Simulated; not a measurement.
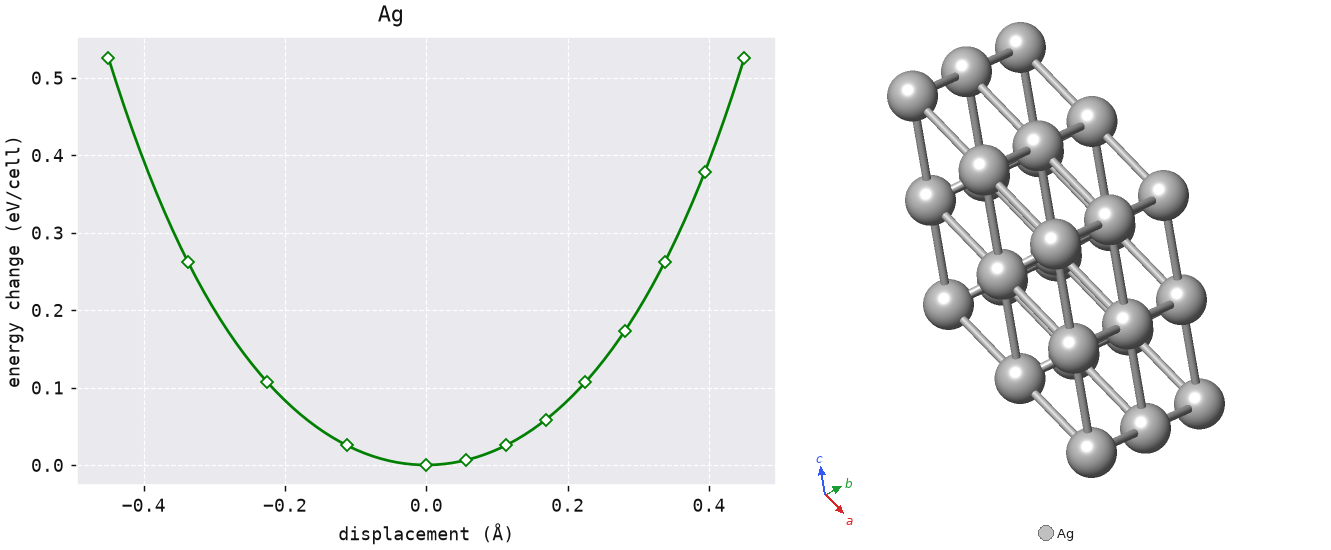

The picture above shows the energy change against displacement for Ag, space group Im-3m (No. 229). The cell is drawn beside the plot.

The given structure:
```yaml
crystal:
  lattice:
    - [3.31131, 3.31131, -3.31131]
    - [3.31131, -3.31131, 3.31131]
    - [-3.31131, -3.31131, -3.31131]
  atoms:
    - { symbol: Ag, position: [0.00000, 0.00000, 0.50000] }
    - { symbol: Ag, position: [0.50000, 0.00000, 0.50000] }
    - { symbol: Ag, position: [0.00000, 0.50000, 0.50000] }
    - { symbol: Ag, position: [0.50000, 0.50000, 0.50000] }
    - { symbol: Ag, position: [0.00000, 0.00000, 0.00000] }
    - { symbol: Ag, position: [0.50000, 0.00000, 0.00000] }
    - { symbol: Ag, position: [0.00000, 0.50000, 0.00000] }
    - { symbol: Ag, position: [0.50000, 0.50000, 0.00000] }
```

Calculation: one atom of a crystal moved along a line, all else fixed, by plane-wave density functional theory with PAW datasets, free energies less that of the undisturbed cell, pressure positive in compression; scalar-relativistic. Level: r2SCAN, no spin polarisation.

- wave cutoff: 500 eV
- k mesh: 10×10×10
- occupations: Gaussian
- smearing width: 0.15 eV
- k shift: (0, 0, 0) (mesh steps)
- start: as given
- moved atom: 1
- direction: (0.5774, 0.5774, 0.5774) (Cartesian unit vector)

The points at displacement −0.3375, −0.1125, 0.225 and 0.45 follow from computed ones by symmetry.

From this curve and the settings, what does the calculation give for the force along the direction (sum over moved atoms) and pressure at the same points?

The force along the direction (sum over moved atoms) falls from 2.97 eV/Å at displacement −0.4500 Å to −2.97 eV/Å at 0.4500 Å, and changes sign near 0.00 Å. The pressure goes from −1.056 GPa at displacement −0.4500 Å to −1.056 GPa at 0.4500 Å, not monotonically, with a low of −3.556 GPa at 0.0000 Å.

```json
{"displacement (Å)": "-0.4500", "force along the direction (sum over moved atoms) (eV/Å)": "2.97", "pressure (GPa)": "-1.056"}
{"displacement (Å)": "-0.3375", "force along the direction (sum over moved atoms) (eV/Å)": "1.80", "pressure (GPa)": "-2.233"}
{"displacement (Å)": "-0.2250", "force along the direction (sum over moved atoms) (eV/Å)": "1.02", "pressure (GPa)": "-2.993"}
{"displacement (Å)": "-0.1125", "force along the direction (sum over moved atoms) (eV/Å)": "0.46", "pressure (GPa)": "-3.419"}
{"displacement (Å)": "0.0000", "force along the direction (sum over moved atoms) (eV/Å)": "0.00", "pressure (GPa)": "-3.556"}
{"displacement (Å)": "0.0563", "force along the direction (sum over moved atoms) (eV/Å)": "-0.22", "pressure (GPa)": "-3.522"}
{"displacement (Å)": "0.1125", "force along the direction (sum over moved atoms) (eV/Å)": "-0.46", "pressure (GPa)": "-3.419"}
{"displacement (Å)": "0.1688", "force along the direction (sum over moved atoms) (eV/Å)": "-0.72", "pressure (GPa)": "-3.243"}
{"displacement (Å)": "0.2250", "force along the direction (sum over moved atoms) (eV/Å)": "-1.02", "pressure (GPa)": "-2.993"}
{"displacement (Å)": "0.2813", "force along the direction (sum over moved atoms) (eV/Å)": "-1.37", "pressure (GPa)": "-2.658"}
{"displacement (Å)": "0.3375", "force along the direction (sum over moved atoms) (eV/Å)": "-1.80", "pressure (GPa)": "-2.233"}
{"displacement (Å)": "0.3938", "force along the direction (sum over moved atoms) (eV/Å)": "-2.32", "pressure (GPa)": "-1.703"}
{"displacement (Å)": "0.4500", "force along the direction (sum over moved atoms) (eV/Å)": "-2.97", "pressure (GPa)": "-1.056"}
```

Note: reference crystal is not relaxed.

Time and hardware: 9 of the runs behind this (r2SCAN single point; inputs of 8 atoms) took 33 s to 2.7 min of wall time each (median 1.7 min), on 2 threads of Intel Xeon Platinum 8259CL (Skylake/Cascade Lake). Launch command: `dft run input.yaml --threads 2 --pin off --max-ram 5120MiB --backend cpu --events-out ev --progress --plain --runs-dir out`. The hosts were shared, so the times are rough. The program was a development build.
